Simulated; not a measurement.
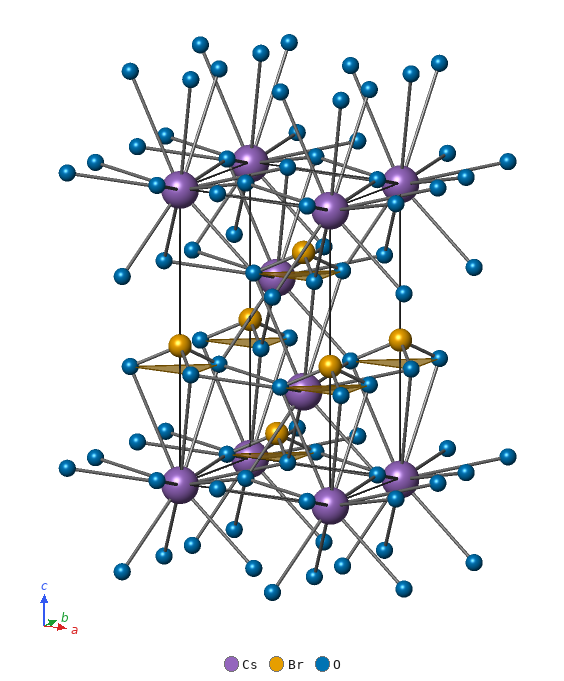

An orthographic polyhedral view of the structure, slightly off an axis. Lines trace the edges of the conventional unit cell. Some atoms of the next cells are drawn as well.

CsBrO3, space group R3m (No. 160), a = 6.63 Å, b = 6.63 Å, c = 8.76 Å, α = 90.00°, β = 90.00°, γ = 120.00°.

Electronic-structure method: unnamed code, DFT r2SCAN, scalar-relativistic, plane waves, PAW. Parameters: plane waves to 500 eV, k-points about 0.22 Å⁻¹ apart, Gaussian smearing of 0.02 eV, no spin polarisation.

Q: Is the electronic structure metallic or gapped?

A: An insulator at this level, with a gap of 4.64 eV, direct.

Provenance: a structure listed in the Materials Project. Earlier steps of the study may have refined or changed the cell and positions. An electronic-structure calculation with the program was run on it.

Run time: the run behind this (5 atoms in its input, 3 SCF iterations) needed 38 s on one thread of AMD EPYC 7R43 (Zen 3). The host was shared with other jobs. The program was a development build.
